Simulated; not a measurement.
## Bi₂Te₂Se: band-structure calculation

System: Bi₂Te₂Se (R-3m, 5 atoms in the cell).
Method: DFT r2SCAN, scalar-relativistic, plane waves, PAW, no spin polarisation.

The structure derives from a Materials Project entry. Figures and captions count atoms from 1; the log counts them from 0 in places.

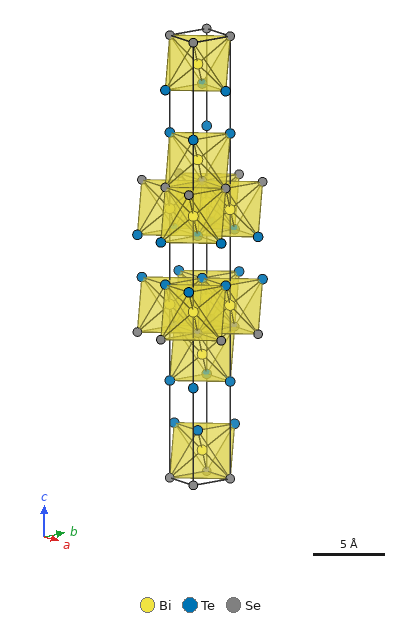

*The structure as given in the input (polyhedral view of the cell 3 times as large as that of the calculation, set on its symmetry axes, seen slightly off an axis; polyhedra are completed across the faces of the cell). An atom can appear more than once, as a periodic image.*

### Key numbers

| quantity | value |
| --- | --- |
| outcome | converged |
| space group (tolerance 0.01 Å) | R-3m (166) |
| electrons treated | 78 |
| free energy | −44291.5982 eV |
| Fermi energy | 8.136 eV |
| gap on the k-point mesh | 0.73 eV |
| gap on the band path | 0.73 eV |
| pressure | 0.00 GPa |
| largest force (length of the vector) | 0.001 eV/Å |
| hardware | 4 threads of Intel Xeon @ 2.50GHz (Skylake/Cascade Lake), 189 GiB of memory available, shared host |
| wall time | 2.3 min (CPU time 8.9 min) |
| peak memory | 2.2 GiB |

### Remarks

Spin–orbit coupling is left out, which matters for Bi.

### Input
```yaml
crystal:
  lattice:
    - [2.1634426494, 1.249064196, 10.5940764411]
    - [-2.1634426494, 1.249064196, 10.5940764411]
    - [0.0, -2.498128392, 10.5940764411]
  atoms:
    - { symbol: Bi, position: [0.6081565884, 0.6081565884, 0.6081565884] }
    - { symbol: Bi, position: [0.3918434116, 0.3918434116, 0.3918434116] }
    - { symbol: Te, position: [0.2197744939, 0.2197744939, 0.2197744939] }
    - { symbol: Te, position: [0.7802255061, 0.7802255061, 0.7802255061] }
    - { symbol: Se, position: [0.0, 0.0, 0.0] }
basis:
  ecutwfc: 500
kpoints:
  mp_grid: { grid: [9, 9, 9] }
  band_path:
    path:
      - [[0.0, 0.0, 0.0], [0.5, 0.5, 0.5], [0.82406606, 0.17593394, 0.5]]
      - [[0.5, -0.17593394, 0.17593394], [0.5, 0.0, 0.0], [0.0, 0.0, 0.0], [0.33796697, -0.33796697, 0.0]]
      - [[0.66203303, 0.0, 0.33796697], [0.5, 0.0, 0.5], [0.0, 0.0, 0.0]]
    npoints: 14
hamiltonian:
  xc: r2scan
scf:
  occupations: { method: gaussian, width: 0.02 }
  n_extra_bands: 12
output:
  forces: true
  stress: true
  eigenvalues: true
  populations: true
  dos: { projected: true, de: 0.02, nscf_kmesh: { grid: [14, 14, 14] } }
  bader: true
```

Run as:
```bash
dft run input.yaml --threads 4 --pin off --max-ram 10240MiB --backend cpu --events-out ev --progress --plain --runs-dir out
```

### The program's output
```
basis.fft_grid_basis auto: the FFT boxes are laid along the combinations [[1, 0, -1], [0, 1, -1], [0, 0, 1]] of the cell's own vectors, 4.327, 4.327 and 10.885 Å long. The dense box has 32×32×80 points. Along the cell's own vectors, as sized, it would have 80×80×80, 6.25 times as many. Of the 12 symmetry operations that the crystal satisfies within crystal.symmetry.tolerance (time reversal apart; of a slab, those that keep its plane) the dense box along the cell's own vectors carries 12, and the one as laid loses 8 of those. basis.fft_grid_basis: typed keeps the cell's own vectors: state it where this run's energies or levels are differenced outside the engine with another run's, or held beside a run that keeps those vectors.
scf.n_extra_bands = 12 over 39 filled bands (N_el = 78.0): the run solves 51 bands
Engine: dft, x86_64-unknown-linux-gnu
Pseudopotentials: kind: paw
Pseudopotential: Bi, paw, valence charge 15, recommended cutoff 500 eV (meta_gga), Bi.paw
Pseudopotential: Te, paw, valence charge 16, recommended cutoff 500 eV (meta_gga), Te.paw
Pseudopotential: Se, paw, valence charge 16, recommended cutoff 500 eV (meta_gga), Se.paw
Functional definition: r2SCAN
  parameter k0 = 0.174
  parameter k1 = 0.065
  parameter a1 = 4.9479
  exchange = r2scan_x(k0 = k0, k1 = k1, a1 = a1)
  correlation = r2scan_c
Crystal: 5 atoms, lattice volume = 171.769 Å³
Basis set: ecut = 500 eV, 4341 PW (Γ), FFT grids on a1−a3, a2−a3, a3, exchange–correlation on 128×128×320 points (64 copies of the dense FFT grid, shifted against one another)
Bands: 51, of which v1, the nominal top of the filled ones, is band 39 counted from 1 (38 counted from 0)
Symmetry: 12 space group operations
Space group: R-3m (ITA 166), of the structure as read, at distance tolerance 5.6e-5 Å
k-points: 85 of 729
Non-local potential: Bi, projectors of the file, l = 0: 2, l = 1: 2, l = 2: 2, l = 3: 2
Non-local potential: Te, projectors of the file, l = 0: 2, l = 1: 2, l = 2: 2, l = 3: 2
Non-local potential: Se, projectors of the file, l = 0: 2, l = 1: 2, l = 2: 3, l = 3: 1
PAW form: soft (Blöchl's): semilocal exchange-correlation on the pseudo side does not see the compensation charge
PAW frozen core: Bi, regenerated for the run's functional (the file was generated under x = pbe(κ = 0.804, μ = 0.2195149727645171), c = pbe(β = 0.06672455060314922))
PAW frozen core: Te, regenerated for the run's functional (the file was generated under x = pbe(κ = 0.804, μ = 0.2195149727645171), c = pbe(β = 0.06672455060314922))
PAW frozen core: Se, regenerated for the run's functional (the file was generated under x = pbe(κ = 0.804, μ = 0.2195149727645171), c = pbe(β = 0.06672455060314922))
PAW one-centre angular grid: Bi, 590 points (default); XC on 160 Gauss nodes
PAW one-centre angular grid: Te, 590 points (default); XC on 160 Gauss nodes
PAW one-centre angular grid: Se, 590 points (default); XC on 160 Gauss nodes
Initial density: superposition of atomic densities (neutral atoms: chi_scale 0, normalization atom), corrected by the library's trained network
Initial wavefunctions: pseudopotential atomic-orbital guess
Functional: x = r2scan, c = r2scan; τ floored in thin density (d = 2e-4 eV/Å³)
SCF iter   1: F=—  HF=-44291.586328 eV  |F-HF|=—  |Δ(HF+E_count)|=         —  Δρ=3.66e-3  dr2=3.27e-2  dr2_τ=8.34e-3  ethr=1.77e-3  ⟨swp⟩=8.5  Hψ=20338  notcnv=0  defer=62
preconditioner: auto → Resta (q_TF=auto, 2.392 Å⁻¹)  ε∞=3.0  [insulator: Δε(μ)=0.724 eV  Ē_g=10.600 eV  σ=0.020 eV  W_gap=1.00  n_scr=44 (ndim 8)  ℏωp=15.0 eV  f_vac=0.053  D(μ)=0.00/eV (n_scr^D=0)  ε∞_Penn≈3.0]
SCF iter   2: F=—  HF=-44291.596907 eV  |F-HF|=—  |Δ(HF+E_count)|=   1.06e-2  Δρ=1.86e-3  dr2=5.54e-3  dr2_τ=2.52e-4  ethr=4.20e-5  ⟨swp⟩=3.0  Hψ=9378  notcnv=0  defer=421
SCF iter   3: F=—  HF=-44291.597923 eV  |F-HF|=—  |Δ(HF+E_count)|=   1.02e-3  Δρ=6.35e-4  dr2=7.58e-4  dr2_τ=2.98e-5  ethr=7.10e-6  ⟨swp⟩=3.0  Hψ=7828  notcnv=0  defer=421
SCF iter   4: F=—  HF=-44291.598120 eV  |F-HF|=—  |Δ(HF+E_count)|=   1.97e-4  Δρ=2.63e-4  dr2=4.23e-4  dr2_τ=3.87e-6  ethr=9.71e-7  ⟨swp⟩=2.0  Hψ=7484  notcnv=0  defer=421
SCF iter   5: F=—  HF=-44291.598115 eV  |F-HF|=—  |Δ(HF+E_count)|=   5.08e-6  Δρ=1.09e-4  dr2=7.09e-5  dr2_τ=4.13e-7  ethr=5.42e-7  ⟨swp⟩=1.7  Hψ=4253  notcnv=0  defer=421
SCF iter   6: F=—  HF=-44291.598175 eV  |F-HF|=—  |Δ(HF+E_count)|=   5.96e-5  Δρ=3.60e-5  dr2=4.71e-6  dr2_τ=5.38e-8  ethr=9.09e-8  ⟨swp⟩=1.4  Hψ=3962  notcnv=0  defer=421
SCF iter   7: F=—  HF=-44291.598176 eV  |F-HF|=—  |Δ(HF+E_count)|=   1.27e-6  Δρ=7.96e-6  dr2=1.21e-7  dr2_τ=4.90e-9  ethr=6.04e-9  ⟨swp⟩=2.0  Hψ=4729  notcnv=0  defer=421
SCF iter   8: F=-44291.598176 eV  HF=-44291.598176 eV  |F-HF|=1.02e-9  |Δ(HF+E_count)|=   8.64e-8  Δρ=1.55e-6  dr2=4.23e-9  dr2_τ=7.06e-11  ethr=1.28e-10  ⟨swp⟩=13.0  Hψ=23290  notcnv=0
SCF 1 converged in 8 iterations: F = -44291.598176 eV  dr2 = 4.23e-9
  greatest PAW one-centre occupation: 1.000 electrons in one spin orbital (limit 2), on the Se atom at site 4 (counted from 0), in its partial waves of l = 2
NSCF: frozen V_eff on 101 k-points
NSCF: frozen V_eff on 288 k-points
SCF converged after 8 iterations
Free energy (F): -44291.598176 eV
Harris-Foulkes:  -44291.598176 eV  (|F-HF|=1.02e-9)
Internal energy: -44291.598176 eV  (E = F + TS)
E sigma→0 (E₀):  -44291.598176 eV
Fermi energy:    8.135832 eV
--- Per-component energies (eV) ---
  E_band       = -1238.759087
  E_kinetic    = 1077.893133
  E_local      = -9066.048983  (includes V_loc(G=0)·N_el)
  E_nonlocal   = -90.318583
  E_hartree    = 4304.083860
  E_xc         = -610.634436
  E_vxc        = -641.938828  (∫ρ·V_xc dr)
  E_paw        = -32674.336503  (= ΣΔE_a)
  E_vpaw       = -1166.854127  (= ΣTr[D̂ρ^β])
  E_aug_tail   = -0.000825  (compensation charges beyond the density's cutoff)
  E_vtau       = 40.342175  (kinetic-family band-sum trace: ∫τ·v_τ [+ j·A + Jᵃ·Aᵃ] dr)
  E_ewald      = -7232.791874
  E_core_change = 0.556035  (= ΣΔE_core)
  E_smearing   = -0.000000  (= −TS)
  E_closure    = -0.000000  (closes the sum)
  Σ components = -44291.598176   (vs F -44291.598176, Δ=0.00e0)
--- Forces (eV/Å), atoms counted from 1 ---
  atom   1  Bi     0.00000000     0.00000000     0.00122688
  atom   2  Bi     0.00000000    -0.00000000    -0.00122688
  atom   3  Te     0.00000000     0.00000000    -0.00014661
  atom   4  Te     0.00000000    -0.00000000     0.00014661
  atom   5  Se     0.00000000     0.00000000     0.00000000
  max |Σ_I F_I| component: 5.42e-20 eV/Å
--- Stress (GPa, compression-positive) ---
        0.000877       0.000000       0.000000
        0.000000       0.000877       0.000000
        0.000000       0.000000       0.005889
  P = ⅓ Tr σ = 0.0025 GPa (0.025 kbar)
--- Band table (eV; the first three rows and the last of 85) ---
  k-point 0: bands = ["-40.0393", "-40.0374", "-40.0374", "-40.0235", "-40.0235", "-29.2956", "-29.2956", "-29.2952", "-29.2952", "-29.2839", "-29.2839", "-29.2835", "-29.2835", "-29.2776", "-29.2774", "-15.9223", "-15.9223", "-15.9199", "-15.9199", "-15.9110", "-15.9093", "-15.9075", "-15.9075", "-15.9036", "-15.9036", "-6.2715", "-5.0619", "-4.1799", "-1.0843", "-0.5978", "5.9220", "5.9220", "5.9473", "6.0025", "6.6403", "6.6403", "7.0429", "7.0429", "7.7711", "8.5006", "9.2901", "9.2901", "10.2126", "10.4858", "10.4858", "14.1381", "14.7816", "14.8699", "14.8699", "15.0313", "15.6707"]
  k-point 1: bands = ["-40.0393", "-40.0374", "-40.0374", "-40.0235", "-40.0235", "-29.2956", "-29.2954", "-29.2952", "-29.2950", "-29.2840", "-29.2840", "-29.2835", "-29.2835", "-29.2775", "-29.2773", "-15.9235", "-15.9207", "-15.9205", "-15.9181", "-15.9102", "-15.9092", "-15.9078", "-15.9076", "-15.9045", "-15.9035", "-6.1702", "-4.9548", "-4.1162", "-1.1453", "-0.7349", "5.1465", "5.4125", "5.6582", "6.0440", "6.5826", "6.6688", "6.9120", "6.9203", "7.4230", "9.1702", "9.6100", "9.7698", "10.2067", "10.5618", "10.7273", "13.7698", "14.1622", "14.9744", "14.9957", "15.2386", "15.7797"]
  k-point 2: bands = ["-40.0393", "-40.0374", "-40.0374", "-40.0235", "-40.0234", "-29.2955", "-29.2952", "-29.2950", "-29.2946", "-29.2841", "-29.2840", "-29.2837", "-29.2834", "-29.2772", "-29.2771", "-15.9273", "-15.9235", "-15.9164", "-15.9141", "-15.9120", "-15.9085", "-15.9077", "-15.9059", "-15.9040", "-15.9031", "-5.8789", "-4.6467", "-3.9477", "-1.4118", "-1.0867", "4.2072", "4.8263", "5.0765", "5.2013", "6.1372", "6.5219", "6.7769", "6.9197", "7.3782", "9.2126", "10.0023", "10.2180", "10.6595", "10.9084", "11.6972", "12.9049", "14.2441", "15.0231", "15.4939", "15.5871", "15.6831"]
  k-point 84: bands = ["-40.0393", "-40.0374", "-40.0374", "-40.0235", "-40.0235", "-29.2956", "-29.2954", "-29.2952", "-29.2950", "-29.2840", "-29.2840", "-29.2835", "-29.2835", "-29.2775", "-29.2773", "-15.9235", "-15.9207", "-15.9205", "-15.9181", "-15.9102", "-15.9092", "-15.9078", "-15.9076", "-15.9045", "-15.9035", "-6.1568", "-5.0414", "-3.9855", "-1.4544", "-0.4639", "5.2083", "5.4701", "5.6754", "5.9216", "6.2280", "6.4682", "7.0426", "7.3602", "7.5380", "9.0410", "9.5164", "9.5436", "10.3695", "10.5976", "10.8538", "13.7816", "14.2546", "14.7654", "14.9220", "15.2696", "15.7027"]
--- Löwdin populations: 5 sites ---
  site symbol       q [e]
     0     Bi     14.4614
     1     Bi     14.4614
     2     Te     16.1707
     3     Te     16.1707
     4     Se     16.5521
  spilling = 0.002353 (of n_electrons = 78.000000)
--- Bader charges: 5 sites ---
  site symbol  charge [e]  shift [e]
     0     Bi      0.8955     0.0000
     1     Bi      0.8955     0.0000
     2     Te     -0.4521     0.0000
     3     Te     -0.4521     0.0000
     4     Se     -0.8868     0.0000
  estimated error of the sums over rays = 5.5e-4 e
```

### File bader_charges.tsv
```
# site	symbol	x_ang	y_ang	z_ang	partial_charge_e	electrons	volume_ang3	relative_density_drop	shared_charge_e	partial_wave_shift_e
# quadrature_error_electrons = 5.5e-4
0	Bi	0.0000	0.0000	19.3286	0.89549	82.10451	26.35	-	0.89549	0.00000
1	Bi	0.0000	0.0000	12.4537	0.89549	82.10451	26.35	-	0.89549	0.00000
2	Te	0.0000	0.0000	6.9849	-0.45208	52.45208	43.93	-	-0.45208	0.00000
3	Te	0.0000	0.0000	24.7973	-0.45207	52.45207	43.93	-	-0.45207	0.00000
4	Se	0.0000	0.0000	0.0000	-0.88682	34.88682	31.23	-	-0.88682	0.00000
```

### File populations.tsv
```
# site	symbol	l	j	q
# orbitals = lowdin
# n_electrons = 78.000000
# spilling = 0.002353
0	Bi	0_6S	-	1.968509
0	Bi	1_6P	-	2.494120
0	Bi	2_5D	-	9.998819
1	Bi	0_6S	-	1.968509
1	Bi	1_6P	-	2.494120
1	Bi	2_5D	-	9.998819
2	Te	0_5S	-	1.882744
2	Te	1_5P	-	4.289200
2	Te	2_4D	-	9.998773
3	Te	0_5S	-	1.882744
3	Te	1_5P	-	4.289200
3	Te	2_4D	-	9.998773
4	Se	0_4S	-	1.881325
4	Se	1_4P	-	4.670941
4	Se	2_3D	-	9.999843
```

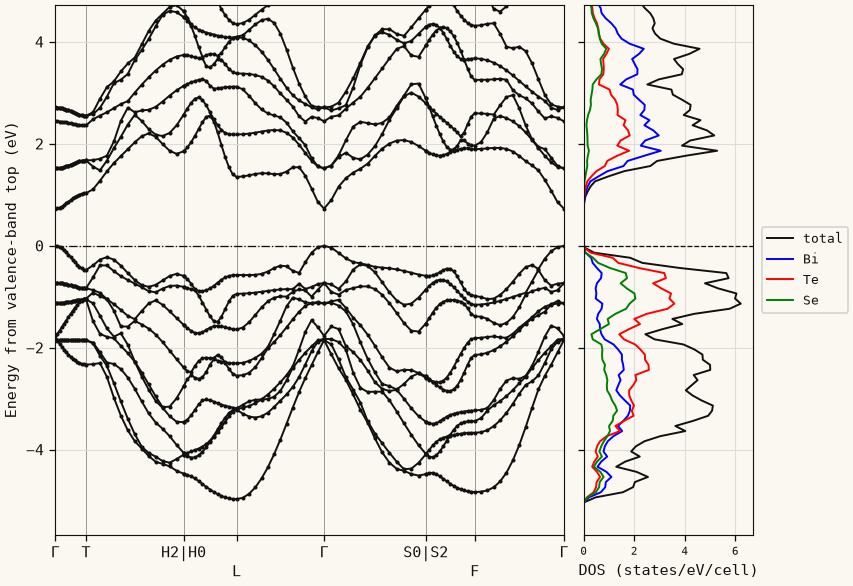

*Band structure along Γ–T–H2|H0–L–Γ–S0|S2–F–Γ and density of states (projected on Löwdin-orthogonalised atomic shells), with energies from the valence-band top.*

There is a gap of 0.73 eV on this path, direct, at Γ.

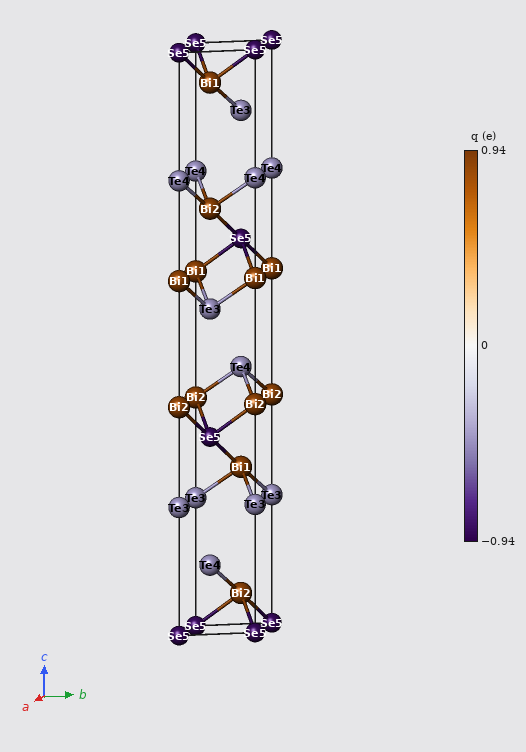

*Bader charges, as the colour of each atom (ball-and-stick view of the cell 3 times as large as that of the calculation, set on its symmetry axes, seen slightly off an axis; atoms are numbered from 1 in the order of the input).*

By element: Bi +0.90, Te −0.45 and Se −0.89 e.
